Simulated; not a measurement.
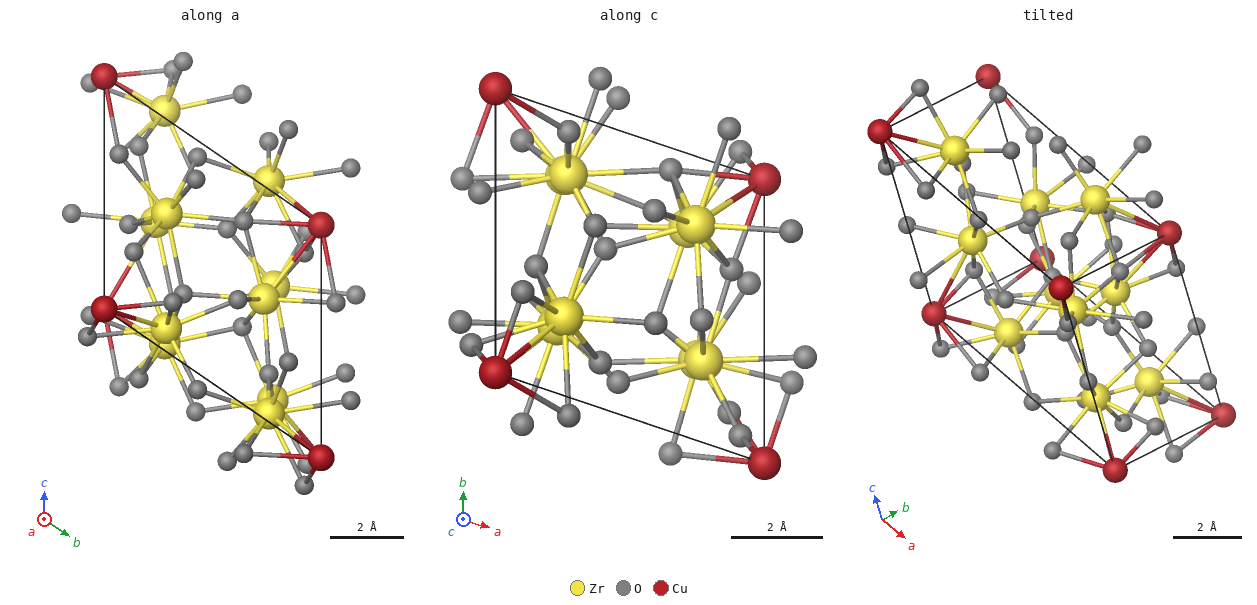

The crystal in a ball-and-stick representation, seen along the a axis, along the c axis and slightly off an axis. The simulation cell is drawn as a box. Some atoms of the next cells are drawn as well. Cell: a = 7.242 Å, b = 7.242 Å, c = 7.357 Å, α = 119.48°, β = 119.48°, γ = 90.00°.

It has the composition Zr8CuO16. The atoms as placed leave only P1. One cell contains 8 Zr, 1 Cu, 16 O, 25 atoms in all.

Provenance: a structure listed in the Materials Project, repeated into a supercell with a point defect put in. Later steps of the study changed the cell or its atoms. A calculation with the program used it as input.

Time and hardware: a run of the PBE path search behind this needed 5.8 min on 4 threads of AMD EPYC 9R45 (Zen 5). Shared host; development build.
